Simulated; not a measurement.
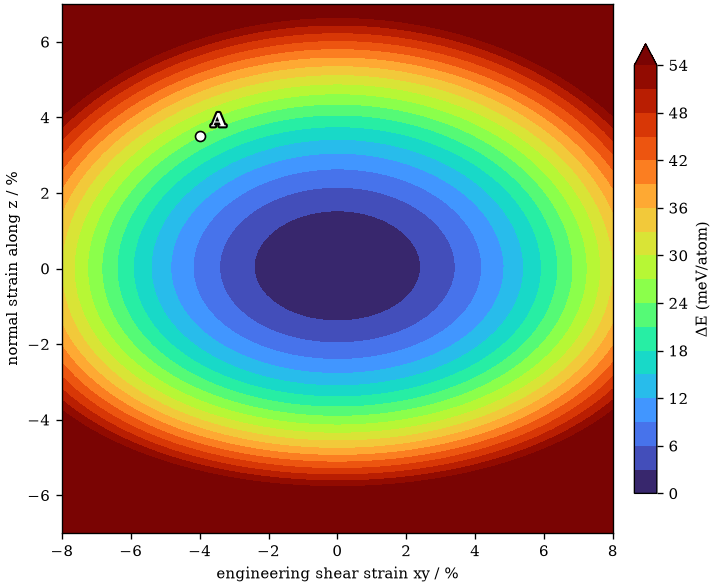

ZnPt3 (Pm-3m, No. 221; 4 atoms in the cell). The energy is mapped over two homogeneous strains (x, y and z along the cube axes). First axis: engineering shear strain xy. Second axis: normal strain along z. Nothing is relaxed (symmetry fixes all fractional coordinates). The scan uses a 9 × 9 grid; 45 points were computed and 36 follow by symmetry. Points are written as (first, second). Energies are in meV/atom, from the lowest grid point. All numbers below come from an electronic-structure code, DFT PBEsol, scalar-relativistic, plane waves, PAW. Settings: cutoff 520 eV, k-mesh 10×10×10, gaussian smearing 0.15 eV, no spin polarisation.

In the figure: filled contours, one colour for all values above the top of the scale, the point A. Between grid points the surface is interpolated.

### Is A at rest? If not, where is it pushed?

A, at (−4 %, 3.50 %), is not a stationary point. The computed force is 4.1 meV/atom for each 1 % towards larger values of engineering shear strain xy and 8.8 meV/atom for each 1 % towards smaller values of normal strain along z.

Run time: the run behind this (4 atoms in its input) took 8.2 min (wall time) on 2 threads of Arm Neoverse V2. Command: `dft run input.yaml --threads 2 --pin off --max-ram 4096MiB --backend cpu --events-out ev --progress --plain --runs-dir out`. The host was shared, and the program was a development build.
